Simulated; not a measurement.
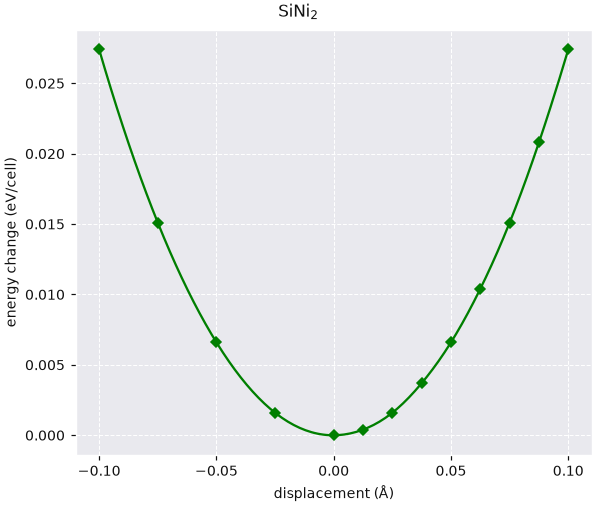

Plotted: energy change against displacement for SiNi₂, space group P6_3/mmc (No. 194).

Cell as given: a = 3.868 Å, b = 3.868 Å, c = 4.917 Å, α = 90.00°, β = 90.00°, γ = 120.00°; 6 atoms.

Computed with an electronic-structure code: all atoms of one element of a crystal moved along a line, all else fixed, by plane-wave density functional theory with PAW datasets, free energies less that of the undisturbed cell; scalar-relativistic. Level: PBEsol, no spin polarisation.

wave cutoff 420 eV; k mesh 12×12×10; occupations Gaussian; smearing width 0.15 eV; k shift (0, 0, 0) (mesh steps); start relaxed; moved element Ni; direction (0, 0, −1) (Cartesian unit vector).

The points at displacement −0.075, −0.025, 0.05 and 0.1 follow from computed ones by symmetry.

The numbers behind the figure:

```
displacement (Å)  energy change (eV/cell)
         -0.1000                   0.0274
         -0.0750                   0.0151
         -0.0500                   0.0066
         -0.0250                   0.0016
          0.0000                   0.0000
          0.0125                   0.0004
          0.0250                   0.0016
          0.0375                   0.0037
          0.0500                   0.0066
          0.0625                   0.0104
          0.0750                   0.0151
          0.0875                   0.0208
          0.1000                   0.0274
```

Caveats: no spin polarisation, a magnetic state may lie lower.

Cost: 9 of the runs behind this (PBEsol single point; inputs of 6 atoms) took 23 to 40 s of wall time each (median 26 s), on one thread of Arm Neoverse V2. Launch command: `dft run input.yaml --threads 1 --pin off --max-ram 2560MiB --backend cpu --events-out ev --progress --plain --runs-dir out`. The hosts were shared with other jobs. The program was a development build.
